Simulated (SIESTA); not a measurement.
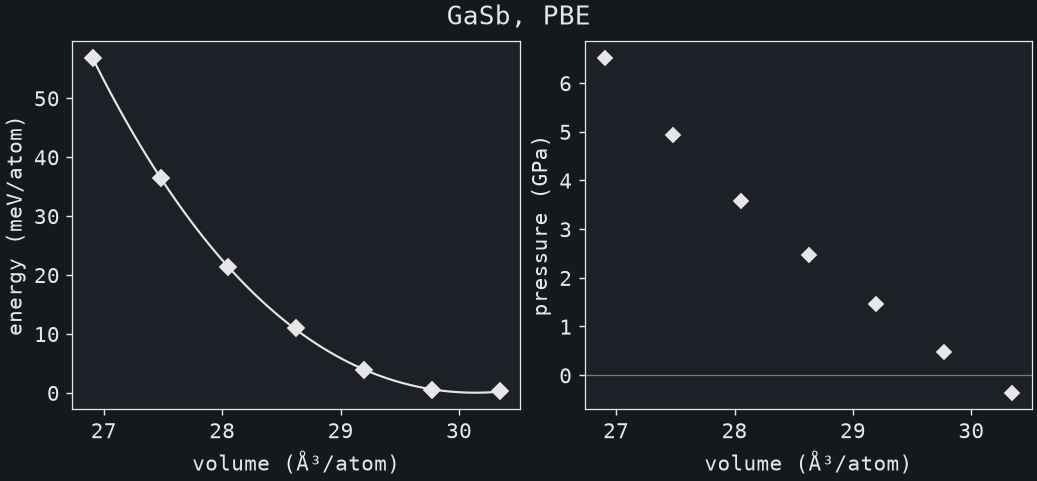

**Figure.** Energy and pressure against volume for GaSb, space group F-43m (No. 216).

A third-order Birch–Murnaghan fit gives V0 = 30.14 Å³/atom, B0 = 39.6 GPa and B′ = 6.5. The energy falls from 56.79 meV/atom at volume 26.91 Å³/atom to 0.24 meV/atom at 30.34 Å³/atom. The pressure falls from 6.51 GPa at volume 26.91 Å³/atom to −0.36 GPa at 30.34 Å³/atom, and changes sign near 30.10 Å³/atom.

How it was computed, with SIESTA 5.4.2: DFT in numerical atomic orbitals with pseudopotentials, no spin polarisation; energies at scaled volumes of the given cell, shape and fractions fixed, counted from the fit's minimum, third-order Birch-Murnaghan fit. Level: PBE.

k mesh 8×8×8; occupations Fermi–Dirac; smearing width 0.05 eV; potentials PseudoDojo 0.4 standard, converted to PSML, two zetas on semicore shells; program settings basis DZP, mesh cutoff 800 Ry.

Cell as given: a = 4.326 Å, b = 4.326 Å, c = 4.326 Å, α = 60.00°, β = 60.00°, γ = 60.00°; 2 atoms.

Note: mulliken charges mean little with such far-reaching orbitals.

The PBE equation of state behind this (2 atoms in its input) took 8.9 min on one thread of Arm Neoverse V1. The host was shared, so the time is rough.
